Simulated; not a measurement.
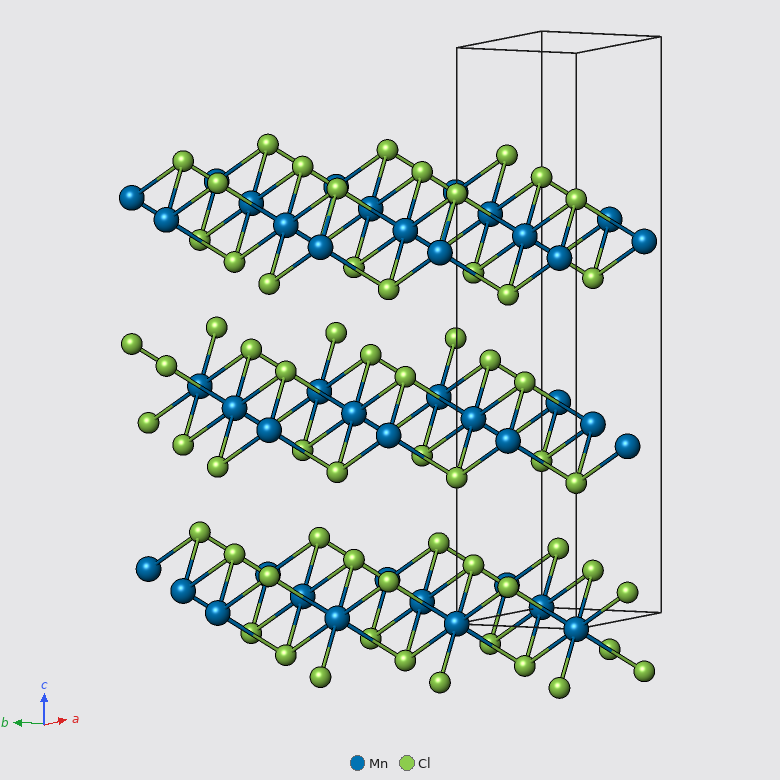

MnCl₂ (space group R-3m, No. 166): the end point of a relaxation with DFT PBE+D3(BJ), scalar-relativistic, plane waves, PAW.

Bonds are taken as Cl–Mn below 2.8 Å. Atoms with one bond or none are removed and atoms with two bonds are replaced by edges, until no such atom is left.

### What kind of net remains, and which atoms are its nodes?

A binodal (3,6)-connected, two-periodic (layers) net: Cl is a 3-connected node; Mn is a 6-connected node, in the ratio 2:1.

### Which named net is it?

It is the kgd net, known from the layers of CdI2 (1T type).

### How do the layers lie?

The layers lie parallel to (001).

### Give the first four terms of the coordination sequence (nodes one, two, three … edges away).

Cl: 3, 12, 9, 24; Mn: 6, 6, 18, 12.

### How many nodes does the smallest cycle have?

Four.

The simplified net, drawn on the atoms' positions. Nodes are coloured by element. One layer is drawn. Short stubs are edges that leave the cut-out.

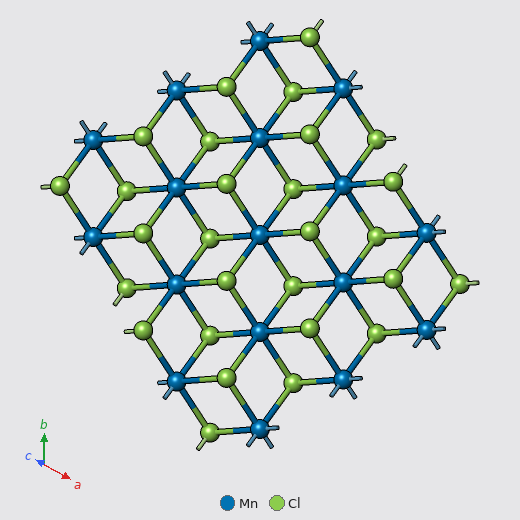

Run time: a run of the PBE+D3(BJ) cell relaxation behind this (3 atoms in its input) needed 3.5 min of wall time on one thread of Intel Xeon Platinum 8375C (Ice Lake), with a peak memory of 0.76 GiB. The host was shared, and the program was a development build.
